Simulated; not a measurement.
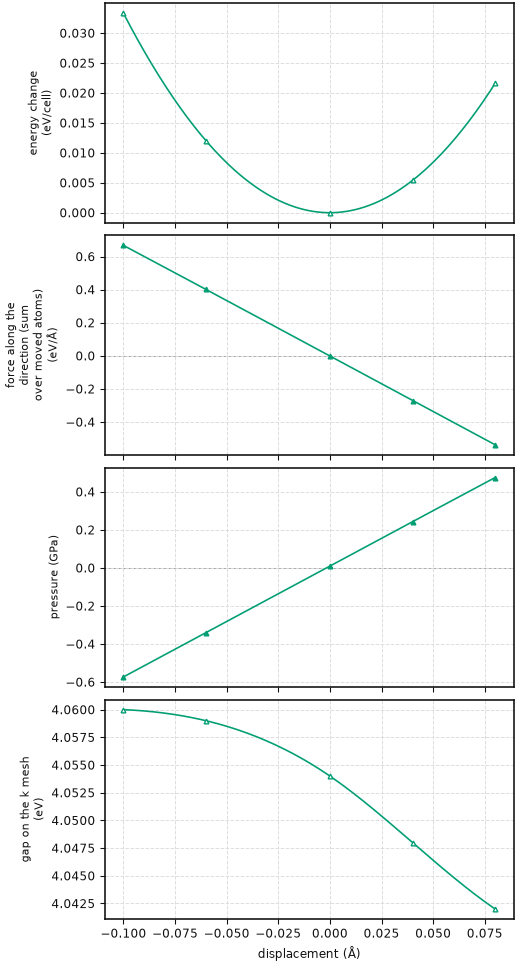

Energy change, force along the direction (sum over moved atoms), pressure and gap on the k mesh against displacement for TiO₂, space group P3_121 (No. 152).

The energy rises on both sides of the starting structure, which is therefore the lowest of these points. The energy change is 0.0333 eV/cell at displacement −0.10 Å and 0.0216 eV/cell at 0.08 Å; the lowest computed point is at displacement 0.00 Å (0.0000 eV/cell), and no other minimum shows among the points. The force along the direction (sum over moved atoms) falls from 0.67 eV/Å at displacement −0.10 Å to −0.54 eV/Å at 0.08 Å, and changes sign near 0.00 Å. The pressure rises from −0.573 GPa at displacement −0.10 Å to 0.475 GPa at 0.08 Å, and changes sign near 0.00 Å. The gap on the k mesh stays open and runs from 4.060 eV at displacement −0.10 Å to 4.042 eV at 0.08 Å.

Computed with an electronic-structure code: one atom of a crystal moved along a line, all else fixed, by plane-wave density functional theory with PAW datasets, free energies less that of the undisturbed cell, pressure positive in compression; scalar-relativistic. Level: r2SCAN, no spin polarisation.

wave cutoff 500 eV; k mesh 6×6×4; occupations Gaussian; smearing width 0.05 eV; k shift (0, 0, 0) (mesh steps); start relaxed; moved atom 4; direction (0.7071, 0.7071, 0) (Cartesian unit vector).

Structure:
```xyz
9
Lattice="5.5620 0.0000 0.0000 -2.7810 4.8168 0.0000 0.0000 0.0000 6.0602" Properties=species:S:1:pos:R:3 pbc="T T T"
Ti    2.5928    0.0000    2.0201
Ti   -1.2964    2.2454    4.0402
Ti    1.4846    2.5714    0.0000
O     1.5745    1.3089    1.2945
O     3.6412    0.7091    3.3145
O     3.1273    2.7989    5.3346
O     0.3463    2.0180    4.7658
O    -1.2065    3.5079    2.7457
O     0.8602    4.1078    0.7256
```

Timing: 5 of the runs behind this (r2SCAN single point; inputs of 9 atoms) took 4.6 s to 2.1 min of wall time each (median 94 s), on 2 threads of AMD EPYC 9R45 (Zen 5) or Arm Neoverse N1. Launch command: `dft run input.yaml --threads 2 --pin off --max-ram 5120MiB --backend cpu --events-out ev --progress --plain --runs-dir out`. The hosts were shared, so the times are rough. The program was a development build.
